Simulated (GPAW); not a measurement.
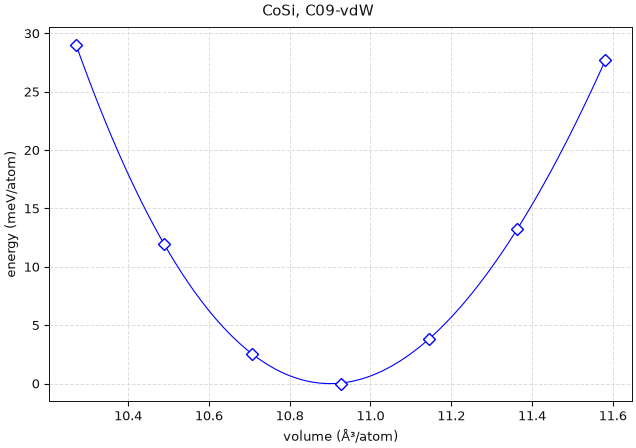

The plot gives the computed energy against volume for CoSi, space group P2_13 (No. 198).

Cell as given: a = 4.438 Å, b = 4.438 Å, c = 4.438 Å, α = 90.00°, β = 90.00°, γ = 90.00°; 8 atoms.

Method: PAW DFT in plane waves, on a grid or in atomic orbitals, collinear spins; energies at scaled volumes of the given cell, shape and fractions fixed, counted from the fit's minimum, third-order Birch-Murnaghan fit (GPAW 26.7.0). Level: C09-vdW, collinear spin.

```
         setting                                 value
          k mesh                                 4×4×4
     occupations                           Fermi–Dirac
  smearing width                               0.05 eV
      potentials  GPAW PAW data sets (gpaw data 1.2.1)
     wave cutoff                                600 eV
program settings                              basis pw
```

**How stiff is the solid, and where is its volume at rest?**

A third-order Birch–Murnaghan fit gives V0 = 10.90 Å³/atom, B0 = 231 GPa and B′ = 4.2.

Caveats: the atomic fractions, and in a volume scan the shape, are frozen while scaling, which makes layered, chain and framework solids too stiff.

Cost: the C09-vdW equation of state behind this (8 atoms in its input) took 11 min (wall time) on one thread of Intel Xeon Platinum 8488C (Sapphire Rapids). The host was shared with other jobs, which can slow a run.
